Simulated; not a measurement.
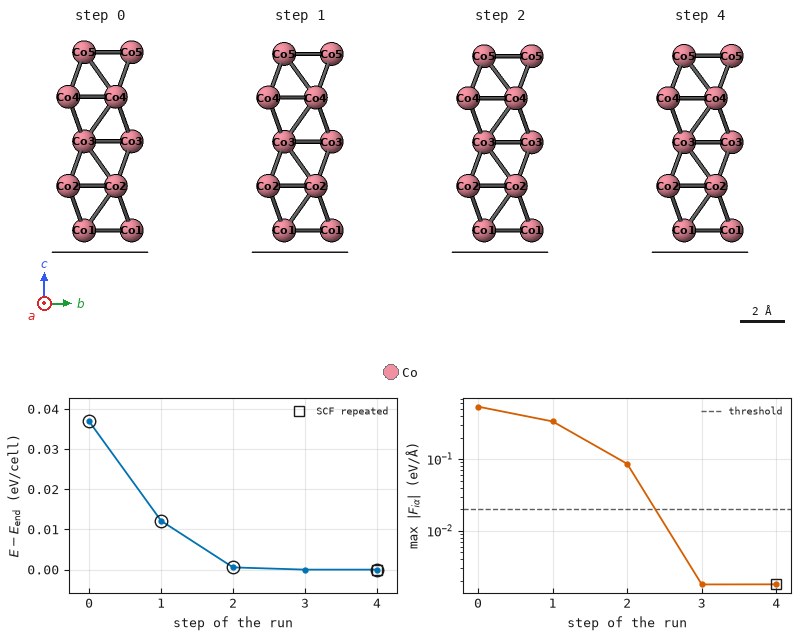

Frames of a constrained relaxation of a slab of composition Co, marked on the history of the run. The picture is a ball-and-stick view of the 2 × 2 repeat of the cell, outlined in the plane, without the vacuum, seen along the a axis.

The slab is the (0 0 1) face of Co. The run lets the atoms move in a fixed cell, from this start: the (0 0 1) slab of Co, cut from the database cell, not relaxed. 2 atoms are held fixed.

Computed with an electronic-structure code, Kohn-Sham DFT of a periodic cell, PBE, built-in PAW.

Input
```yaml
crystal:
  lattice:
    - [2.5190008694, 0.0, 0.0]
    - [-1.2595004347, 2.1815187451, 0.0]
    - [0.0, 0.0, 23.182]
  atoms:
    - { symbol: Co, position: [0.3333333333, 0.6666666666, 0.3235268743], spin: 2.0 }
    - { symbol: Co, position: [0.6666666667, 0.3333333334, 0.4117634371], spin: 2.0 }
    - { symbol: Co, position: [0.3333333333, 0.6666666666, 0.5], spin: 2.0 }
    - { symbol: Co, position: [0.6666666667, 0.3333333334, 0.5882365629], spin: 2.0 }
    - { symbol: Co, position: [0.3333333333, 0.6666666666, 0.6764731257], spin: 2.0 }
hamiltonian:
  xc: pbe
  pseudopotentials: { kind: paw }
magnetization:
  spin_polarized: true
kpoints:
  mp_grid: { grid: [12, 12, 1] }
scf:
  occupations: { method: fermi_dirac, width: 0.05 }
output:
  forces: true
  eigenvalues: true
relax:
  f_tol: 0.02
  max_steps: 40
  constraints: [{ sites: [0, 1] }]
efield:
  axis: 3
  dipole_correction: true
  ramp_width: 0.04
```

Run as
```bash
dft run input.yaml --threads 4 --pin off --max-ram 11264MiB --backend cpu --events-out ev --progress --plain --runs-dir out
```

> Describe the path.

After 3 accepted moves (4 points after the start) the energy has fallen by 36.9 meV per cell of the calculation. The largest force component left free by the constraints goes from 0.54 to 0.0018 eV/Å. 1 step only repeated the SCF at the same geometry. Co5 moves most: 0.17 Å along the normal (−c). The cell stays as it was. Among the contacts that change: Co4–Co5 2.510 → 2.426 Å, Co2–Co3 2.510 → 2.475 Å, Co3–Co4 2.510 → 2.494 Å. The run took 50 s on 4 threads of Intel(R) Xeon(R) Platinum 8175M CPU @ 2.50GHz (Skylake/Cascade Lake), on a shared host, peak memory 0.67 GiB. From step 0 to 1: Co5 moves most (0.08 Å), energy −24.7 meV per cell of the calculation. From step 1 to 2: Co5 moves most (0.10 Å), energy −11.6 meV per cell of the calculation. From step 2 to 4: Co5 moves most (0.02 Å), energy −0.6 meV per cell of the calculation.

```tsv
step	E − E(0), meV/atom	largest force component, eV/Å	note
0	0.00	0.5395	
1	-4.95	0.3353	
2	-7.27	0.0858	
3	-7.38	0.0018	
4	-7.38	0.0018	same geometry, SCF repeated
```

Limits of the set-up: only the magnetic order of this start and cell was tried (total moment 8.6 μB per cell).
